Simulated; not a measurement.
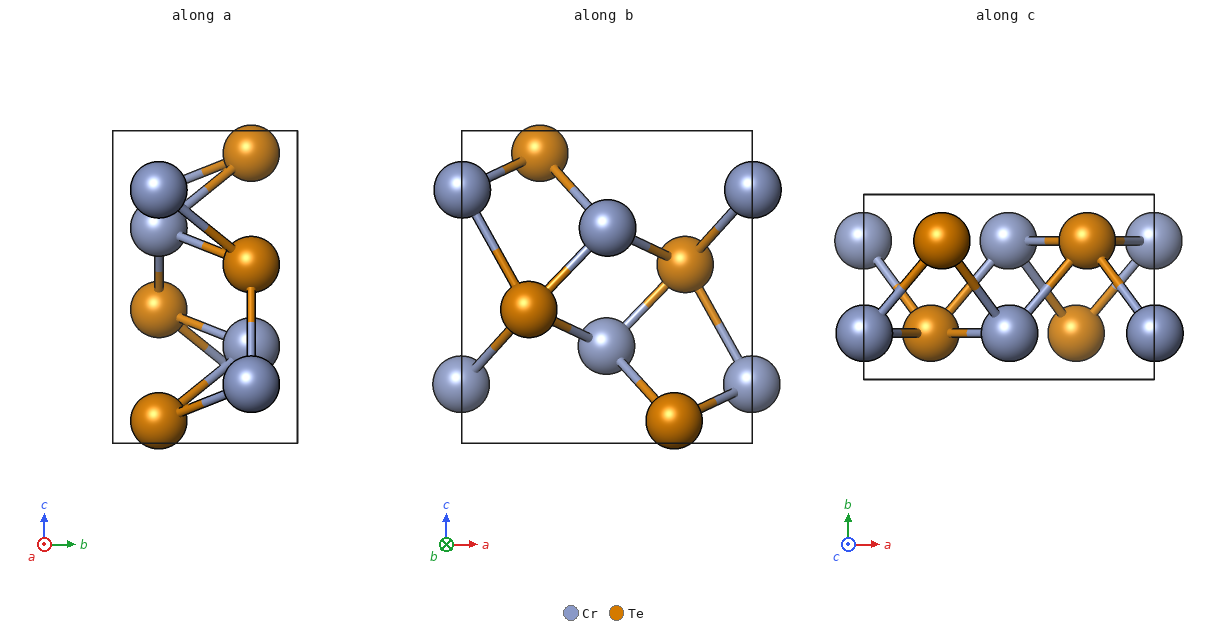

Ball-and-stick representation of a periodic structure, projected along the a axis, along the b axis and along the c axis. The conventional unit cell is outlined; an atom on or near a face, edge or corner is repeated at each equivalent position.

Size of the cell: a = 5.830 Å, b = 3.710 Å, c = 6.270 Å, α = 90.00°, β = 90.00°, γ = 90.00°.

Sticks join Cr–Te up to 2.87 Å (cut-off distances).

Read off the composition.

CrTe. The cell holds 4 Cr, 4 Te, counting shared atoms by their share.

Identify the space group.

Pnma (No. 62), with Cr on 4c and Te on 4c.

Is the bonded network molecular, chain-like, layered or three-dimensional?

The bonds build a three-dimensional framework.

The cell started as a structure as deposited in the Crystallography Open Database. Earlier steps of the study may have refined or changed the cell and positions. It went into a calculation with the program.

At this level of theory the cell isn't at rest (compressed, at 26 GPa and force components up to 3.6 eV/Å), so its distances can differ from those at equilibrium, the more so the softer the solid.

The run behind this (8 atoms in its input) took 57 s (wall time) on 2 threads (processor not recorded). The program was a development build.
